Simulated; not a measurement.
**Single-point calculation, with input and output: TiC$_{63}$ (charge +1) (part 3 of 3)**

Continued. System: TiC$_{63}$ (defect cell, 64 atoms in the cell, total charge +1). Method: DFT PBE, scalar-relativistic, plane waves, PAW, spin-polarised; cutoff 420 eV, 3×3×3 k-mesh, Gaussian smearing of 0.05 eV, collinear spins. The structure derives from an entry of the Crystallography Open Database.

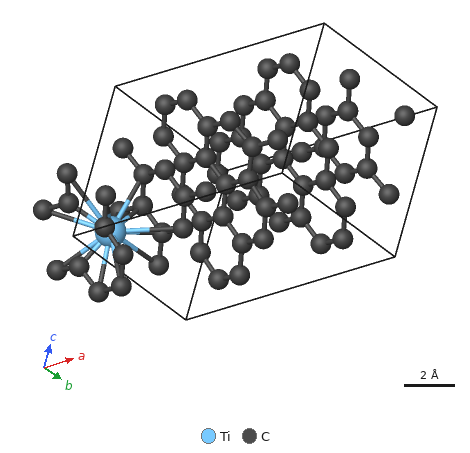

Figure 1. The input geometry (ball-and-stick view of the cell of the calculation, seen at an oblique angle; bonded neighbours outside the cell are drawn too). An atom can appear more than once, as a periodic image.

### What the program printed, continued
```
--- Band table (eV; the first three rows and the last of 28) ---
  k-point 0 ↑: bands = ["-49.2450", "-25.8104", "-25.7197", "-25.4011", "-12.4141", "-11.8621", "-11.0627", "-10.9311", "-10.9209", "-10.8189", "-10.8085", "-10.7658", "-10.5920", "-10.5816", "-10.5519", "-10.4177", "-10.3965", "-9.4748", "-8.1180", "-8.0906", "-8.0741", "-8.0549", "-8.0267", "-8.0194", "-7.7128", "-7.6793", "-7.6612", "-7.4714", "-7.4706", "-7.1767", "-7.0495", "-7.0436", "-7.0333", "-6.6327", "-6.6259", "-6.0636", "-6.0461", "-6.0425", "-5.9753", "-5.4406",
      "-5.3926", "-4.2770", "-3.3402", "-3.3300", "-3.3115", "-3.3090", "-3.2453", "-3.2379", "-3.0519", "-3.0246", "-2.9523", "-2.6373", "-2.6150", "-1.8279", "-1.8235", "-1.7160", "-1.7141", "-1.7115", "-1.7041", "-1.6474", "-1.4996", "-1.4363", "-1.3747", "-1.2150", "-0.8660", "-0.8046", "-0.6002", "-0.2181", "-0.2158", "-0.2076", "-0.1628", "-0.1514", "-0.1340", "0.1162", "0.1404", "0.1809", "0.5770", "0.6111", "0.6676", "0.8149",
      "0.8196", "0.8226", "0.8651", "0.9308", "0.9334", "0.9998", "1.0732", "1.1799", "1.2965", "1.5860", "1.6377", "1.8337", "1.8439", "1.9312", "1.9762", "2.0128", "2.1727", "2.1750", "2.1793", "2.2287", "2.2293", "2.2638", "2.4808", "2.4838", "2.5504", "2.5519", "2.5692", "3.7967", "3.8205", "3.8224", "3.9427", "3.9461", "3.9606", "4.0423", "4.0734", "4.2383", "4.2517", "4.3243", "4.5896", "4.6042",
      "4.6749", "5.0767", "5.1888", "5.3116", "5.3875", "5.4439", "5.4714", "5.4790", "5.5225", "6.2753", "6.3918", "6.8530", "8.3564", "8.6622", "8.6939", "8.8272", "9.0427", "9.4557", "9.4799", "9.6506", "9.7750", "9.9243", "9.9656", "9.9919", "10.0383", "10.1448", "10.3938", "10.5747", "10.5930", "10.6853", "10.8021", "10.9489", "11.7468", "11.8601", "11.9521", "13.0421", "14.1387", "14.1847", "14.2492", "14.3341",
      "14.3527", "14.4454", "14.6008", "14.6504", "14.6637", "14.7011", "14.7233", "14.7430", "14.8586", "14.8844", "14.9208", "15.0382", "15.0662", "15.1066", "15.2268", "15.2618", "15.3001", "15.3149", "15.3537", "15.4672", "15.4888", "15.5050", "15.5581", "15.5901", "15.6671", "15.7198", "15.7313", "15.8206", "15.8790", "16.0122", "16.0638", "16.0895", "16.7168", "16.8571", "16.9999", "17.0562"]
  k-point 1 ↑: bands = ["-49.2450", "-25.8104", "-25.7197", "-25.4011", "-12.2512", "-11.7717", "-11.6780", "-11.2538", "-11.2005", "-11.1882", "-10.8422", "-10.5331", "-10.2663", "-10.2338", "-9.8383", "-9.7324", "-9.6683", "-9.3219", "-9.2889", "-9.0759", "-8.8850", "-8.5161", "-8.3303", "-7.9297", "-7.8994", "-7.7892", "-7.4853", "-7.4845", "-7.3929", "-7.3304", "-6.9530", "-6.6342", "-6.5995", "-6.4573", "-6.2259", "-5.5522", "-5.3657", "-5.3602", "-4.8180", "-4.7673",
      "-4.7216", "-4.6416", "-4.5081", "-4.3944", "-4.1815", "-4.1776", "-4.1463", "-3.6926", "-3.6738", "-2.6526", "-2.4819", "-2.4559", "-2.3967", "-2.2525", "-2.2461", "-2.0999", "-2.0357", "-1.7318", "-1.5942", "-1.2859", "-1.2656", "-1.1859", "-0.9628", "-0.8382", "-0.8366", "-0.7302", "-0.3649", "-0.3361", "-0.2472", "-0.2438", "-0.2415", "0.1420", "0.2680", "0.3316", "0.3364", "0.7073", "0.7117", "0.7938", "0.8140", "0.8241",
      "0.8416", "0.9601", "0.9843", "1.0544", "1.2258", "1.2805", "1.3049", "1.3074", "1.3195", "1.4472", "1.4567", "1.4914", "1.5663", "1.6561", "1.7387", "1.8625", "1.9194", "2.2076", "2.2086", "2.2337", "2.3189", "2.4612", "2.5509", "2.6078", "2.8870", "2.9067", "2.9941", "3.1027", "3.1847", "3.4282", "3.5882", "3.8182", "3.8617", "3.9103", "3.9862", "4.0579", "4.1621", "4.2528", "4.3646", "4.3970",
      "4.6084", "4.7733", "5.1429", "5.1845", "5.4481", "5.4630", "5.5481", "5.7147", "6.1769", "6.4001", "6.6273", "7.0230", "8.2950", "8.3081", "8.6358", "8.7624", "9.0661", "9.2393", "9.3856", "9.4657", "9.6741", "9.6938", "9.7362", "9.8095", "9.8586", "10.3445", "10.3544", "10.7841", "11.2144", "11.4361", "11.5501", "11.7576", "11.8634", "12.1186", "12.2851", "12.4164", "12.9113", "12.9391", "13.0803", "13.2594",
      "13.4946", "13.9011", "14.4622", "14.7773", "14.8747", "14.9813", "15.0456", "15.0773", "15.2641", "15.3366", "15.3938", "15.4164", "15.4185", "15.4558", "15.6223", "15.6577", "15.7231", "15.7526", "15.8004", "15.9053", "15.9611", "15.9881", "16.0205", "16.0329", "16.1105", "16.1365", "16.1658", "16.3227", "16.3926", "16.4201", "16.6019", "16.6080", "16.6502", "16.7786", "16.8152", "17.0205"]
  k-point 2 ↑: bands = ["-49.2450", "-25.8104", "-25.7197", "-25.4011", "-12.2527", "-11.7584", "-11.6929", "-11.2489", "-11.2020", "-11.1837", "-10.8308", "-10.5631", "-10.2659", "-10.2293", "-9.8351", "-9.7290", "-9.6729", "-9.3174", "-9.2863", "-9.0758", "-8.8759", "-8.5178", "-8.3283", "-7.9223", "-7.9127", "-7.7704", "-7.4861", "-7.4791", "-7.4316", "-7.3336", "-6.9366", "-6.6386", "-6.5984", "-6.4718", "-6.2117", "-5.5636", "-5.3694", "-5.3627", "-4.8569", "-4.7557",
      "-4.7206", "-4.5976", "-4.4933", "-4.3823", "-4.1885", "-4.1782", "-4.1675", "-3.6887", "-3.6489", "-2.6563", "-2.4819", "-2.4661", "-2.3926", "-2.2525", "-2.2469", "-2.0874", "-2.0635", "-1.7317", "-1.6180", "-1.2891", "-1.2639", "-1.1904", "-0.9721", "-0.8362", "-0.8309", "-0.7096", "-0.3744", "-0.3232", "-0.2529", "-0.2377", "-0.2149", "0.1746", "0.2571", "0.3346", "0.3418", "0.6557", "0.7177", "0.7758", "0.8017", "0.8280",
      "0.8329", "0.9788", "1.0031", "1.0790", "1.1888", "1.2303", "1.2949", "1.3038", "1.3154", "1.4314", "1.4677", "1.4927", "1.5491", "1.6862", "1.7526", "1.8665", "1.9267", "2.2105", "2.2173", "2.2670", "2.3762", "2.4500", "2.5337", "2.6372", "2.8361", "2.8773", "3.0095", "3.0959", "3.2122", "3.4779", "3.5970", "3.7515", "3.8452", "3.9019", "3.9541", "4.0364", "4.1447", "4.2761", "4.3789", "4.4236",
      "4.6409", "4.7278", "5.2324", "5.3147", "5.3568", "5.4628", "5.5333", "5.7756", "6.1082", "6.2672", "6.5579", "7.1110", "8.2545", "8.3958", "8.7100", "8.8007", "9.0127", "9.1287", "9.2092", "9.5150", "9.6326", "9.7404", "9.7809", "9.9163", "10.0126", "10.2889", "10.4776", "10.5476", "11.3211", "11.4522", "11.5158", "11.7290", "11.9079", "12.0719", "12.2099", "12.3610", "12.8673", "12.9854", "13.1150", "13.2639",
      "13.5669", "13.8322", "14.6526", "14.7381", "14.8925", "14.9558", "15.0356", "15.1103", "15.2519", "15.3041", "15.3484", "15.4334", "15.4466", "15.4900", "15.6039", "15.6361", "15.6802", "15.7791", "15.8196", "15.9121", "15.9581", "15.9919", "16.0160", "16.0280", "16.0784", "16.1603", "16.2045", "16.2853", "16.3501", "16.4255", "16.5366", "16.5604", "16.6557", "16.7504", "16.8891", "16.9259"]
  k-point 13 ↓: bands = ["-49.2450", "-25.8104", "-25.7197", "-25.4010", "-12.2174", "-11.7865", "-11.7165", "-11.2806", "-11.2165", "-11.1641", "-10.7994", "-10.5504", "-10.2702", "-10.2399", "-9.8216", "-9.7750", "-9.6222", "-9.2983", "-9.2559", "-9.0800", "-8.9127", "-8.5310", "-8.3322", "-7.8985", "-7.8950", "-7.7784", "-7.5076", "-7.4843", "-7.4312", "-7.3399", "-6.9361", "-6.6187", "-6.5815", "-6.4919", "-6.2321", "-5.5700", "-5.3707", "-5.3613", "-4.8496", "-4.7550",
      "-4.7218", "-4.6027", "-4.4892", "-4.3833", "-4.2108", "-4.1833", "-4.1417", "-3.6833", "-3.6469", "-2.6532", "-2.4828", "-2.4661", "-2.3919", "-2.2531", "-2.2474", "-2.0868", "-2.0619", "-1.7326", "-1.6155", "-1.2717", "-1.2613", "-1.2041", "-0.8373", "-0.8327", "-0.7201", "-0.5228", "-0.3737", "-0.3241", "-0.2556", "-0.2453", "-0.2321", "0.1616", "0.1925", "0.2517", "0.3342", "0.3385", "0.3805", "0.4393", "0.7200", "0.7821",
      "0.8081", "0.8263", "0.9813", "1.0770", "1.1947", "1.3010", "1.3129", "1.3560", "1.3938", "1.4712", "1.4925", "1.5740", "1.6790", "1.8224", "1.8766", "1.9168", "1.9630", "2.1887", "2.2110", "2.2219", "2.2799", "2.3861", "2.8971", "2.9440", "3.0280", "3.0806", "3.1123", "3.1787", "3.3674", "3.4518", "3.5395", "3.5972", "3.6372", "3.8112", "3.8999", "3.9081", "4.2499", "4.3896", "4.4913", "4.5217",
      "4.5545", "4.7873", "4.9102", "5.1669", "5.1890", "5.4809", "5.7141", "5.8473", "5.9351", "6.1356", "6.4083", "7.0803", "8.1842", "8.4512", "8.6677", "8.8658", "9.0044", "9.1394", "9.2920", "9.5412", "9.5854", "9.7305", "9.8439", "9.8789", "10.0468", "10.2948", "10.5505", "10.6164", "11.3510", "11.4092", "11.6555", "11.6893", "11.8876", "12.2687", "12.2944", "12.5938", "12.8800", "13.1417", "13.2351", "13.3058",
      "13.5373", "13.6476", "13.9588", "14.1978", "14.5261", "14.5887", "14.8157", "14.9375", "15.0473", "15.2311", "15.2834", "15.3728", "15.4131", "15.4626", "15.4842", "15.5596", "15.6621", "15.7435", "15.8016", "15.8893", "15.9396", "15.9689", "16.0102", "16.0188", "16.1584", "16.2043", "16.2231", "16.3933", "16.4330", "16.5120", "16.6125", "16.7174", "16.7684", "16.9799", "17.0633", "17.1356"]
--- Löwdin populations: 64 sites ---
  site symbol       q [e]    m [muB]
     0     Ti     10.9537     0.0000
     1      C      3.9579    -0.0000
     2      C      3.9584    -0.0000
     3      C      3.9563    -0.0000
     4      C      3.9589    -0.0000
     5      C      3.9735    -0.0000
     6      C      3.9437    -0.0000
     7      C      4.0287    -0.0000
     8      C      3.9576    -0.0000
     9      C      3.9412    -0.0000
    10      C      3.9753    -0.0000
    11      C      3.9576    -0.0000
    12      C      3.9505    -0.0000
    13      C      3.9590    -0.0000
    14      C      3.9550    -0.0000
    15      C      3.9501    -0.0000
    16      C      3.9551    -0.0000
    17      C      3.9418    -0.0000
    18      C      3.9797    -0.0000
    19      C      3.9587    -0.0000
    20      C      3.9575    -0.0000
    21      C      3.9506    -0.0000
    22      C      3.9534    -0.0000
    23      C      3.9529    -0.0000
    24      C      3.9624    -0.0000
    25      C      3.9801    -0.0000
    26      C      3.9541    -0.0000
    27      C      3.9577    -0.0000
    28      C      3.9415    -0.0000
    29      C      3.9499    -0.0000
    30      C      3.9538    -0.0000
    31      C      3.9577    -0.0000
    32      C      3.9429     0.0000
    33      C      4.1450     0.0000
    34      C      4.1507     0.0000
    35      C      4.1456     0.0000
    36      C      3.9691     0.0000
    37      C      3.9525     0.0000
    38      C      3.9424     0.0000
    39      C      3.9574     0.0000
    40      C      3.9604     0.0000
    41      C      3.9558     0.0000
    42      C      3.9542     0.0000
    43      C      3.9478     0.0000
    44      C      3.9412     0.0000
    45      C      3.9672     0.0000
    46      C      3.9525     0.0000
    47      C      4.0229     0.0000
    48      C      3.9644     0.0000
    49      C      3.9417     0.0000
    50      C      3.9479     0.0000
    51      C      3.9529     0.0000
    52      C      3.9418     0.0000
    53      C      3.9542     0.0000
    54      C      3.9495     0.0000
    55      C      3.9456     0.0000
    56      C      3.9495     0.0000
    57      C      3.9607     0.0000
    58      C      3.9532     0.0000
    59      C      3.9420     0.0000
    60      C      4.0002     0.0000
    61      C      3.9428     0.0000
    62      C      3.9477     0.0000
    63      C      3.9458     0.0000
  spilling = 0.008244 (of n_electrons = 263.000000)
--- Bader charges: 64 sites ---
  site symbol  charge [e]  shift [e]    m [muB]
     0     Ti      1.6399     0.0037     0.0000
     1      C      0.0089     0.0001     0.0000
     2      C      0.0058     0.0019     0.0000
     3      C      0.0112     0.0002     0.0000
     4      C      0.0014     0.0011     0.0000
     5      C     -0.0223     0.0010     0.0000
     6      C      0.0239     0.0002     0.0000
     7      C     -0.1195     0.0017     0.0000
     8      C      0.0116     0.0003     0.0000
     9      C      0.0254     0.0003     0.0000
    10      C     -0.0265     0.0011     0.0000
    11      C      0.0080     0.0001     0.0000
    12      C      0.0239     0.0011     0.0000
    13      C      0.0011     0.0011     0.0000
    14      C      0.0109     0.0000     0.0000
    15      C      0.0220     0.0007     0.0000
    16      C      0.0109     0.0000     0.0000
    17      C      0.0247     0.0002     0.0000
    18      C     -0.0518     0.0036     0.0000
    19      C      0.0055     0.0019     0.0000
    20      C      0.0080     0.0002     0.0000
    21      C      0.0239     0.0011     0.0000
    22      C      0.0115     0.0003     0.0000
    23      C      0.0211     0.0010     0.0000
    24      C      0.0114     0.0008     0.0000
    25      C     -0.0526     0.0036     0.0000
    26      C      0.0206     0.0010     0.0000
    27      C      0.0107     0.0001     0.0000
    28      C      0.0248     0.0002     0.0000
    29      C      0.0220     0.0007     0.0000
    30      C      0.0205     0.0009     0.0000
    31      C      0.0107     0.0001     0.0000
    32      C      0.0268     0.0006     0.0000
    33      C     -0.3128     0.0044     0.0000
    34      C     -0.2670     0.0067     0.0001
    35      C     -0.3121     0.0044     0.0000
    36      C     -0.0232     0.0016     0.0000
    37      C      0.0078     0.0007     0.0000
    38      C      0.0268     0.0006     0.0000
    39      C      0.0068     0.0003     0.0000
    40      C     -0.0010     0.0005     0.0000
    41      C      0.0092     0.0002     0.0000
    42      C      0.0051     0.0008     0.0000
    43      C      0.0244     0.0006     0.0000
    44      C      0.0275     0.0005     0.0000
    45      C     -0.0192     0.0015     0.0000
    46      C      0.0078     0.0006     0.0000
    47      C     -0.1238     0.0023     0.0000
    48      C      0.0052     0.0003     0.0000
    49      C      0.0224     0.0001     0.0000
    50      C      0.0247     0.0006     0.0000
    51      C      0.0078     0.0005     0.0000
    52      C      0.0203     0.0004     0.0000
    53      C      0.0050     0.0008     0.0000
    54      C      0.0111     0.0007     0.0000
    55      C      0.0225     0.0002     0.0000
    56      C      0.0113     0.0006     0.0000
    57      C     -0.0014     0.0005     0.0000
    58      C      0.0079     0.0005     0.0000
    59      C      0.0204     0.0004     0.0000
    60      C     -0.0408     0.0000     0.0000
    61      C      0.0189     0.0006     0.0000
    62      C      0.0109     0.0006     0.0000
    63      C      0.0227     0.0003     0.0000
  estimated error of the sums over rays = 7.1e-4 e
```

### Summary

```json
{"quantity": "outcome", "value": "converged"}
{"quantity": "electrons treated", "value": "263"}
{"quantity": "free energy", "value": "−18310.5157 eV"}
{"quantity": "Fermi energy", "value": "7.100 eV"}
{"quantity": "gap on the k-point mesh", "value": "none (metallic)"}
{"quantity": "net moment of the cell", "value": "0.00 μB"}
{"quantity": "integrated absolute moment", "value": "0.00 μB"}
{"quantity": "largest force (length of the vector)", "value": "0.391 eV/Å"}
{"quantity": "hardware", "value": "4 threads of Arm Neoverse N1, 98 GiB of memory available, shared host"}
{"quantity": "wall time", "value": "18 min (CPU time 72 min)"}
{"quantity": "peak memory", "value": "3.7 GiB"}
```

### Remarks

The program warns: starting moments were lost or changed. The cell is charged and computed with a neutralising background, so its energy and pressure depend on the cell and aren't those of a real crystal.
